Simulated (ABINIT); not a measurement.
# Run report: BN, effective mass calculation (part 1 of 2)

System: BN (F-43m, 2 atoms in the cell).
Method: Kohn-Sham DFT of a periodic cell, PBE, JTH PAW PBE v2.0, no spin polarisation (ABINIT 10.8.3).

The structure derives from a Materials Project entry. Some settings of this run were made unusual or wrong on purpose.

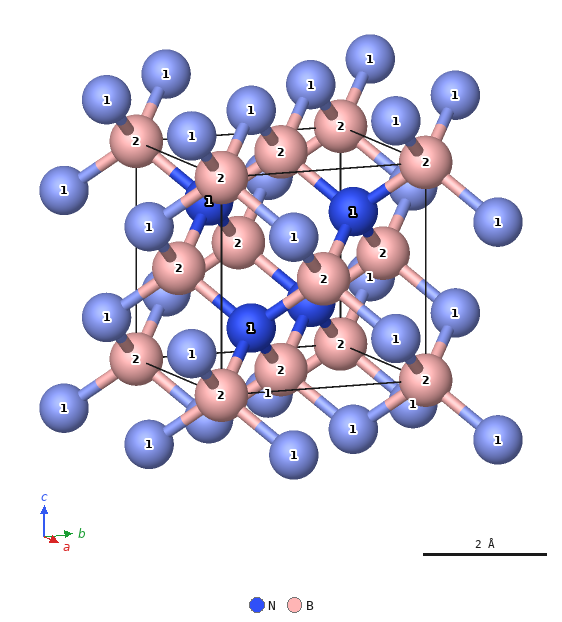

*The input geometry (ball-and-stick view of the cell 4 times as large as that of the calculation, set on its symmetry axes, seen slightly off an axis; neighbours outside the cell are drawn fainter; atoms are numbered from 1 in the order of the input).*

Near neighbours in the crystal (not all of them lie inside the picture): N has 4 B at 1.57 Å; B has 4 N at 1.57 Å.

Input file:
```
# Datasets
ndtset 3

# Pseudopotentials
pp_dirpath "./"
pseudos "N.GGA_PBE-JTH.xml, B.GGA_PBE-JTH.xml"

# Structure
acell 3*1.0
rprim
     0.0000000000     3.4260753537     3.4260753537
     3.4260753537     0.0000000000     3.4260753537
     3.4260753537     3.4260753537     0.0000000000
ntypat 2
znucl 7 5
natom 2
typat 1 2
xred
            1/4            1/4            1/4
            0.0            0.0            0.0

# Plane-wave basis
ecut 598.650497 eV
pawecutdg 44.0
pawxcdev 0

# Exchange and correlation
ixc 11

# Bands and occupations
occopt 1

# SCF cycle
nstep 75
diemac 6.0

# Output
iomode 3
prteig 0
prtebands 0

# Dataset 1: ground state
kptopt1 1
ngkpt1 9 9 9
nshiftk1 1
shiftk1 0.0 0.0 0.0
nband1 4
tolvrs1 1.0e-11
prtden1 1
prtwf1 0

# Datasets 2 and 3: the band edges
kptopt2 0
nkpt2 2
kpt2
  0.0 0.0 0.0
  1/2 1/2 0.0
istwfk2 2*1
nband2 10
getden2 1
kptopt3 0
nkpt3 2
kpt3
  0.0 0.0 0.0
  1/2 1/2 0.0
istwfk3 2*1
nband3 10
getden3 1

# Dataset 2: bands at fixed density
iscf2 -2
nbdbuf2 2
tolwfr2 1.0e-5
nstep2 200

# Dataset 3: effective masses
iscf3 -3
getwfk3 2
rfelfd3 2
rfdir3 1 1 1
nqpt3 1
qpt3 0.0 0.0 0.0
tolwfr3 1.0e-20
nbdbuf3 2
nstep3 200
efmas3 1
efmas_bands3 2 4 5 5
efmas_calc_dirs3 1
efmas_n_dirs3 5
efmas_dirs3
  1 0 0
  0 1 0
  0 0 1
  1 1 0
  1 1 1
efmas_ntheta3 100
prtwf3 0
prtden3 0
prtpot3 0
```

Command:
```bash
abinit run.abi > log 2>&1
```

The program's output:
```
.Version 10.8.3 of ABINIT
 DATASET    1 : space group F-4 3 m (#216); Bravais cF (face-center cubic)
================================================================================
 Values of the parameters that define the memory need for DATASET  1.
     intxc =       0    ionmov =       0      iscf =      17    lmnmax =       8
     lnmax =       4     mgfft =      24  mpssoang =       2    mqgrid =    3001
     natom =       2  nloc_mem =       2    nspden =       1   nspinor =       1
    nsppol =       1      nsym =      24    n1xccc =       1    ntypat =       2
    occopt =       1   xclevel =       2
       mpw =         404          nfft =       13824          nkpt =          35
 PAW method is used; the additional fine FFT grid is defined by:
   mgfftf=        30    nfftf =     27000
================================================================================
================================================================================

 DATASET    2 : space group F-4 3 m (#216); Bravais cF (face-center cubic)
================================================================================
 Values of the parameters that define the memory need for DATASET  2.
     intxc =       0    ionmov =       0      iscf =      -2    lmnmax =       8
     lnmax =       4     mgfft =      24  mpssoang =       2    mqgrid =    3001
     natom =       2  nloc_mem =       2    nspden =       1   nspinor =       1
    nsppol =       1      nsym =      24    n1xccc =       1    ntypat =       2
    occopt =       1   xclevel =       2
       mpw =         411          nfft =       13824          nkpt =           2
 PAW method is used; the additional fine FFT grid is defined by:
   mgfftf=        30    nfftf =     27000
================================================================================
================================================================================

 DATASET    3 : space group F-4 3 m (#216); Bravais cF (face-center cubic)
================================================================================
 Values of the parameters that define the memory need for DATASET  3 (RF).
     intxc =       0      iscf =      -3    lmnmax =       8     lnmax =       4
     mgfft =      24  mpssoang =       2    mqgrid =    3001     natom =       2
  nloc_mem =       2    nspden =       1   nspinor =       1    nsppol =       1
      nsym =      24    n1xccc =       1    ntypat =       2    occopt =       1
   xclevel =       2
      nfft =       13824          nkpt =           2
================================================================================
================================================================================

--------------------------------------------------------------------------------
------------- Echo of variables that govern the present computation ------------
--------------------------------------------------------------------------------
 -outvars: echo values of preprocessed input variables --------
            acell      1.0000000000E+00  1.0000000000E+00  1.0000000000E+00 Bohr
              amu      1.40067400E+01  1.08110000E+01
           diemac      6.00000000E+00
             ecut      2.20000000E+01 Hartree
           getden1          0
           getden2          1
           getden3          1
           getwfk1          0
           getwfk2          0
           getwfk3          2
             iscf1         17
             iscf2         -2
             iscf3         -3
              ixc          11
           jdtset        1    2    3
           kptopt1          1
           kptopt2          0
           kptopt3          0
         kptrlatt        9    0    0      0    9    0      0    0    9
          kptrlen1     4.36068201E+01
          kptrlen2     3.00000000E+01
          kptrlen3     3.00000000E+01
            natom           2
            nband1          4
            nband2         10
            nband3         10
           nbdbuf1          0
           nbdbuf2          2
           nbdbuf3          2
           ndtset           3
            ngfft          24      24      24
          ngfftdg          30      30      30
             nkpt1         35
             nkpt2          2
             nkpt3          2
             nqpt1          0
             nqpt2          0
             nqpt3          1
            nstep1         75
            nstep2        200
            nstep3        200
             nsym          24
           ntypat           2
        optdriver1          0
        optdriver2          0
        optdriver3          1
        pawecutdg      4.40000000E+01 Hartree
         pawxcdev           0
           prtden1          1
           prtden2          1
           prtden3          0
        prtebands           0
           prteig           0
            prtwf1          0
            prtwf2          1
            prtwf3          0
           rfelfd1          0
           rfelfd2          0
           rfelfd3          2
            rprim      0.0000000000E+00  3.4260753537E+00  3.4260753537E+00
                       3.4260753537E+00  0.0000000000E+00  3.4260753537E+00
                       3.4260753537E+00  3.4260753537E+00  0.0000000000E+00
           shiftk1     0.00000000E+00  0.00000000E+00  0.00000000E+00
           shiftk2     5.00000000E-01  5.00000000E-01  5.00000000E-01
           shiftk3     5.00000000E-01  5.00000000E-01  5.00000000E-01
          spgroup         216
           tolvrs1     1.00000000E-11
           tolvrs2     0.00000000E+00
           tolvrs3     0.00000000E+00
           tolwfr1     0.00000000E+00
           tolwfr2     1.00000000E-05
           tolwfr3     1.00000000E-20
            typat      1  2
           useylm           1
           xangst      9.0650049939E-01  9.0650049939E-01  9.0650049939E-01
                       0.0000000000E+00  0.0000000000E+00  0.0000000000E+00
            xcart      1.7130376768E+00  1.7130376768E+00  1.7130376768E+00
                       0.0000000000E+00  0.0000000000E+00  0.0000000000E+00
             xred      2.5000000000E-01  2.5000000000E-01  2.5000000000E-01
                       0.0000000000E+00  0.0000000000E+00  0.0000000000E+00
            znucl        7.00000    5.00000

================================================================================

 chkinp: Checking input parameters for consistency, jdtset=   1.

 chkinp: Checking input parameters for consistency, jdtset=   2.

 chkinp: Checking input parameters for consistency, jdtset=   3.

================================================================================
== DATASET  1 ==================================================================

--- !DatasetInfo
iteration_state: {dtset: 1, }
dimensions: {natom: 2, nkpt: 35, mband: 4, nsppol: 1, nspinor: 1, nspden: 1, mpw: 404, }
cutoff_energies: {ecut:  22.0, pawecutdg:  44.0, }
electrons: {nelect:   8.00000000E+00, charge:   0.00000000E+00, occopt:   1.00000000E+00, tsmear:   1.00000000E-02, }
meta: {optdriver: 0, ionmov: 0, optcell: 0, iscf: 17, paral_kgb: 0, }
...

 Exchange-correlation functional for the present dataset will be:
  GGA: Perdew-Burke-Ernzerhof functional - ixc=11
  J.P.Perdew, K.Burke, M.Ernzerhof, PRL 77, 3865 (1996)

 Real(R)+Recip(G) space primitive vectors, cartesian coordinates (Bohr,Bohr^-1):
 R(1)=  0.0000000  3.4260754  3.4260754  G(1)= -0.1459396  0.1459396  0.1459396
 R(2)=  3.4260754  0.0000000  3.4260754  G(2)=  0.1459396 -0.1459396  0.1459396
 R(3)=  3.4260754  3.4260754  0.0000000  G(3)=  0.1459396  0.1459396 -0.1459396
 Unit cell volume ucvol=  8.0430492E+01 bohr^3
 Angles (23,13,12)=  6.00000000E+01  6.00000000E+01  6.00000000E+01 degrees

 Coarse grid specifications (used for wave-functions):

 getcut: wavevector=  0.0000  0.0000  0.0000  ngfft=  24  24  24
         ecut(hartree)=     22.000   => boxcut(ratio)=   2.34597

 getcut : COMMENT -
  Note that boxcut > 2.2 ; recall that boxcut=Gcut(box)/Gcut(sphere) = 2
  is sufficient for exact treatment of convolution.
  Such a large boxcut is a waste : you could raise ecut
  e.g. ecut=   30.269721 Hartrees makes boxcut=2

 Fine grid specifications (used for densities):

 getcut: wavevector=  0.0000  0.0000  0.0000  ngfft=  30  30  30
         ecut(hartree)=     44.000   => boxcut(ratio)=   2.07587

--- Pseudopotential description ------------------------------------------------
- pspini: atom type   1  psp file is ./N.GGA_PBE-JTH.xml
 Pseudopotential format is: paw10
 basis_size (lnmax)=  4 (lmn_size=  8), orbitals=   0   0   1   1
 Spheres core radius: rc_sph= 1.20497474
 Shapefunction is SIN type: shapef(r)=[sin(pi*r/rshp)/(pi*r/rshp)]**2
 Radius for shape functions =  1.00243812
 Compensation charge density is not taken into account in XC energy/potential

- pspini: atom type   2  psp file is ./B.GGA_PBE-JTH.xml
 Pseudopotential format is: paw10
 basis_size (lnmax)=  4 (lmn_size=  8), orbitals=   0   0   1   1
 Spheres core radius: rc_sph= 1.70616958
 Shapefunction is SIN type: shapef(r)=[sin(pi*r/rshp)/(pi*r/rshp)]**2
 Radius for shape functions =  1.40269776
 Compensation charge density is not taken into account in XC energy/potential

   5.83076110E+01                                ecore*ucvol(ha*bohr**3)
--------------------------------------------------------------------------------

================================================================================

--- !BeginCycle
iteration_state: {dtset: 1, }
solver: {iscf: 17, nstep: 75, nline: 4, wfoptalg: 10, }
tolerances: {tolvrs: 1.00E-11, }
...

     iter   Etot(hartree)      deltaE(h)  residm     nres2
 ETOT  1  -13.004270451989    -1.300E+01 2.980E-02 1.731E+01
 ETOT  2  -12.982483257930     2.179E-02 1.768E-06 4.092E+00
 ETOT  3  -12.977772027314     4.711E-03 5.745E-05 2.583E-01
 ETOT  4  -12.977732628898     3.940E-05 1.703E-06 4.191E-03
 ETOT  5  -12.977747769516    -1.514E-05 3.790E-08 1.738E-04
 ETOT  6  -12.977748905200    -1.136E-06 7.350E-10 3.084E-06
 ETOT  7  -12.977748909276    -4.076E-09 5.763E-12 3.272E-08
 ETOT  8  -12.977748909367    -9.088E-11 1.115E-13 3.581E-10
 ETOT  9  -12.977748909355     1.139E-11 7.659E-15 2.494E-11
 ETOT 10  -12.977748909351     3.874E-12 5.249E-16 2.808E-13

 At SCF step   10       nres2   =  2.81E-13 < tolvrs=  1.00E-11 =>converged.

 Cartesian components of stress tensor (hartree/bohr^3)
  sigma(1 1)=  1.20688940E-04  sigma(3 2)=  0.00000000E+00
  sigma(2 2)=  1.20688940E-04  sigma(3 1)=  0.00000000E+00
  sigma(3 3)=  1.20688940E-04  sigma(2 1)=  0.00000000E+00

--- !ResultsGS
iteration_state: {dtset: 1, }
comment   : Summary of ground state results
lattice_vectors:
- [  0.0000000,   3.4260754,   3.4260754, ]
- [  3.4260754,   0.0000000,   3.4260754, ]
- [  3.4260754,   3.4260754,   0.0000000, ]
lattice_lengths: [   4.84520,    4.84520,    4.84520, ]
lattice_angles: [ 60.000,  60.000,  60.000, ] # degrees, (23, 13, 12)
lattice_volume:   8.0430492E+01
convergence: {deltae:  3.874E-12, res2:  2.808E-13, residm:  5.249E-16, diffor: null, }
etotal    :  -1.29777489E+01
entropy   :   0.00000000E+00
fermie    :   3.14408168E-01
cartesian_stress_tensor: # hartree/bohr^3
- [  1.20688940E-04,   0.00000000E+00,   0.00000000E+00, ]
- [  0.00000000E+00,   1.20688940E-04,   0.00000000E+00, ]
- [  0.00000000E+00,   0.00000000E+00,   1.20688940E-04, ]
pressure_GPa:  -3.5508E+00
xred      :
- [  2.5000E-01,   2.5000E-01,   2.5000E-01,  N]
- [  0.0000E+00,   0.0000E+00,   0.0000E+00,  B]
cartesian_forces: # hartree/bohr
- [ -6.14005491E-31,  -3.07002746E-30,   1.84201647E-30, ]
- [  6.14005491E-31,   3.07002746E-30,  -1.84201647E-30, ]
force_length_stats: {min:   3.63250547E-30, max:   3.63250547E-30, mean:   3.63250547E-30, }
...

 Integrated electronic density in atomic spheres:
 ------------------------------------------------
 Atom  Sphere_radius  Integrated_density
    1        1.20497          2.68209224
    2        1.70617          2.05510362

================================================================================

 ----iterations are completed or convergence reached----

 Mean square residual over all n,k,spin=   14.447E-17; max=  52.491E-17
 reduced coordinates (array xred) for    2 atoms
       0.250000000000      0.250000000000      0.250000000000
       0.000000000000      0.000000000000      0.000000000000
 rms dE/dt=  1.1393E-29; max dE/dt=  8.4145E-30; dE/dt below (all hartree)
    1       0.000000000000      0.000000000000      0.000000000000
    2      -0.000000000000      0.000000000000     -0.000000000000

 cartesian coordinates (angstrom) at end:
    1      0.90650049939226     0.90650049939226     0.90650049939226
    2      0.00000000000000     0.00000000000000     0.00000000000000

 cartesian forces (hartree/bohr) at end:
    1     -0.00000000000000    -0.00000000000000     0.00000000000000
    2      0.00000000000000     0.00000000000000    -0.00000000000000
 frms,max,avg= 2.0972280E-30 3.0700275E-30   0.000E+00  0.000E+00  0.000E+00 h/b

 cartesian forces (eV/Angstrom) at end:
    1     -0.00000000000000    -0.00000000000000     0.00000000000000
    2      0.00000000000000     0.00000000000000    -0.00000000000000
 frms,max,avg= 1.0784380E-28 1.5786716E-28   0.000E+00  0.000E+00  0.000E+00 e/A
 length scales=  1.000000000000  1.000000000000  1.000000000000 bohr
              =  0.529177210544  0.529177210544  0.529177210544 angstroms
 Fermi (or HOMO) energy (hartree) =   0.31441   Average Vxc (hartree)=  -0.46915
 Eigenvalues (hartree) for nkpt=  35  k points:
 kpt#   1, nband=  4, wtk=  0.00137, kpt=  0.0000  0.0000  0.0000 (reduced coord)
  -0.42570    0.31441    0.31441    0.31441
 prteigrs : prtvol=0 or 1, do not print more k-points.

--- !EnergyTerms
iteration_state     : {dtset: 1, }
comment             : Components of total free energy in Hartree
kinetic             :  7.92655439514668E+00
hartree             :  1.81791319117165E+00
xc                  : -3.90842366503418E+00
Ewald energy        : -1.31304314006389E+01
psp_core            :  7.24944099992149E-01
local_psp           : -7.79144534340273E+00
PAW spherical_terms :  1.38313994524786E+00
total_energy        : -1.29777487775175E+01
total_energy_eV     : -3.53142534588336E+02
...

--- !EnergyTermsDC
iteration_state     : {dtset: 1, }
comment             : '"Double-counting" decomposition of free energy'
band_energy         :  2.11402120813973E-01
Ewald energy        : -1.31304314006389E+01
psp_core            :  7.24944099992149E-01
xc_dc               : -1.02079759739790E+00
PAW spherical_terms :  2.37133867879299E-01
total_energy_dc     : -1.29777489093514E+01
total_energy_dc_eV  : -3.53142538175720E+02
...

--- !EnergyTermsWithPAWCore
iteration_state     : {dtset: 1, }
comment             : 'Components of total free energy, including PAW core contributions'
Total energy        : -7.96965026971679E+01
Total energy DC     : -7.96965028290018E+01
Total energy (eV)   : -2.16865231734650E+03
Total energy DC (eV): -2.16865232093389E+03
...

 Cartesian components of stress tensor (hartree/bohr^3)
  sigma(1 1)=  1.20688940E-04  sigma(3 2)=  0.00000000E+00
  sigma(2 2)=  1.20688940E-04  sigma(3 1)=  0.00000000E+00
  sigma(3 3)=  1.20688940E-04  sigma(2 1)=  0.00000000E+00

-Cartesian components of stress tensor (GPa)         [Pressure= -3.5508E+00 GPa]
- sigma(1 1)=  3.55079119E+00  sigma(3 2)=  0.00000000E+00
- sigma(2 2)=  3.55079119E+00  sigma(3 1)=  0.00000000E+00
- sigma(3 3)=  3.55079119E+00  sigma(2 1)=  0.00000000E+00

================================================================================
== DATASET  2 ==================================================================
```
